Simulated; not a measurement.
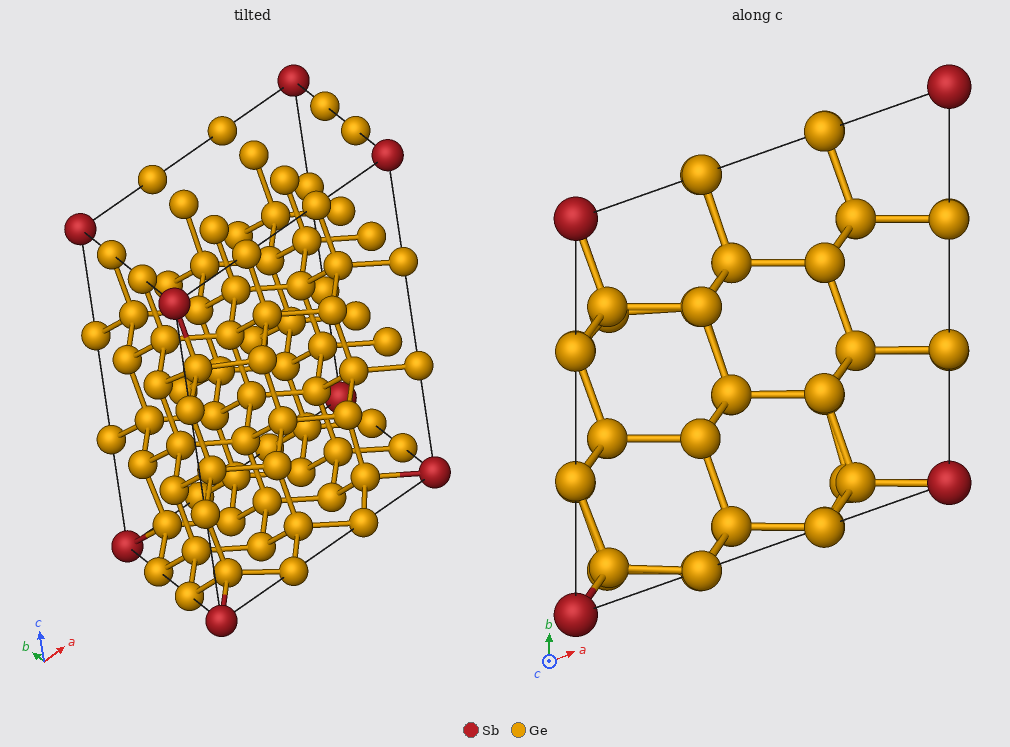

Ball-and-stick drawing of the structure, looking slightly off an axis and along the c axis. The outline marks the simulation cell. Cell: a = 12.001 Å, b = 12.001 Å, c = 12.001 Å, α = 60.00°, β = 60.00°, γ = 60.00°.

State composition, symmetry and coordination.

Formula: Ge$_{53}$Sb. Space group: F-43m (No. 216). Lattice: face-centred cubic. Counting shared atoms by their share gives 53 Ge, 1 Sb, or 54 atoms. Sb bonds to four Ge in a tetrahedral arrangement at about 2.6 Å. Neighbours within bonding distance: Ge 4. The bonds build a three-dimensional framework.

The cell started as a structure as deposited in the Crystallography Open Database, repeated into a supercell with a point defect put in. The atoms were relaxed in a fixed cell with the program, DFT, PBE, plane-wave PAW, scalar-relativistic, frozen cores.

At this level of theory the cell isn't at rest (compressed, at 4 GPa), so its distances can differ from those at equilibrium, the more so the softer the solid.

Timing: the run behind this (54 atoms in its input) took 3.8 min of wall time on 4 threads of Intel Xeon 6975P-C (Granite Rapids), with a peak memory of 5.5 GiB. The host was shared, and the program was a development build.
